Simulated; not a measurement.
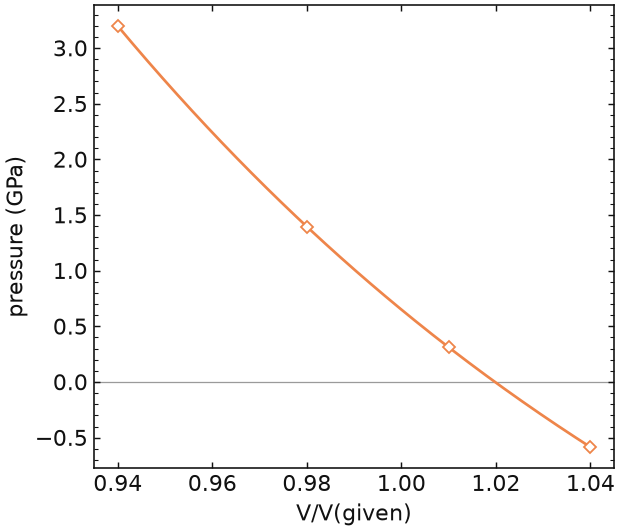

Plotted: pressure against V/V(given).

Method: periodic Kohn-Sham DFT of a crystal at fixed atoms, scaled to the stated factor times the given cell; pressure positive in compression, energy less spherical unpolarised free atoms. Level: PBE.

### For which of these solids was it computed?
A. TiO₂, P4_2/mnm (No. 136), 10.4 Å³/atom
B. AgI, P4/nmm (No. 129), 31.5 Å³/atom
C. HfN, Fm-3m (No. 225), 11.5 Å³/atom

B, AgI: pressure from −0.585 GPa to 3.198 GPa. The others give: TiO₂, pressure from −7.5 GPa to 16.5 GPa; HfN, pressure from −9.3 GPa to 25.6 GPa.

For AgI, limits of the calculation: field gradient without spin-orbit coupling on heavy atoms; no spin-orbit coupling on heavy atoms; the atomic fractions, and in a volume scan the shape, are frozen while scaling, which makes layered, chain and framework solids too stiff.

For HfN, limits of the calculation: no spin-orbit coupling on heavy atoms.

For TiO₂, limits of the calculation: the atomic fractions, and in a volume scan the shape, are frozen while scaling, which makes layered, chain and framework solids too stiff.

Time and hardware: 18 timed runs behind this (inputs of 2 to 6 atoms) took 2 to 26 s of wall time each (median 5.6 s), on 1 to 2 threads of Intel Xeon 6975P-C (Granite Rapids) or Intel Xeon Platinum 8488C (Sapphire Rapids). The hosts were shared with other jobs. The program was a development build.
